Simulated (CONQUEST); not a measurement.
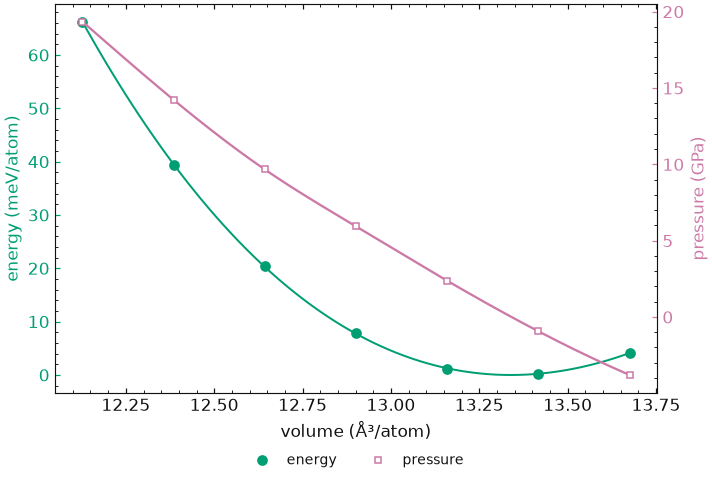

Energy and pressure against volume for TiPbO₃, space group P4mm (No. 99).

A third-order Birch–Murnaghan fit gives V0 = 13.34 Å³/atom, B0 = 163 GPa and B′ = 4.4. The energy is 66.24 meV/atom at volume 12.13 Å³/atom and 4.17 meV/atom at 13.68 Å³/atom; the lowest computed point is at volume 13.42 Å³/atom (0.17 meV/atom), in a single well. The pressure falls from 19.34 GPa at volume 12.13 Å³/atom to −3.80 GPa at 13.68 Å³/atom, and changes sign near 13.34 Å³/atom.

How it was computed, with CONQUEST 1.3: DFT in numerical atomic orbitals with pseudopotentials, no spin polarisation; energies at scaled volumes of the given cell, shape and fractions fixed, counted from the fit's minimum, third-order Birch-Murnaghan fit. Level: PBE.

- k mesh: 7×7×6
- occupations: Fermi–Dirac
- smearing width: 0.05 eV
- potentials: PseudoDojo NC PBE
- program settings: basis SZ, grid points 48,48,48

Structure:
```
CELL_PARAMETERS angstrom
3.87955 0.00000 0.00000
0.00000 3.87955 0.00000
0.00000 0.00000 4.28589
ATOMIC_POSITIONS crystal
Pb 0.00000 0.00000 0.87641
Ti 0.50000 0.50000 0.41749
O 0.50000 0.50000 0.00422
O 0.00000 0.50000 0.50584
O 0.50000 0.00000 0.50584
```

Note: small atomic basis; spin-orbit coupling left out, heavy elements; the atomic fractions, and in a volume scan the shape, are frozen while scaling, which makes layered, chain and framework solids too stiff.

Timing: the PBE equation of state behind this needed 2.9 min on one thread of AMD EPYC 9R45 (Zen 5). The host was shared with other jobs, which can slow a run.
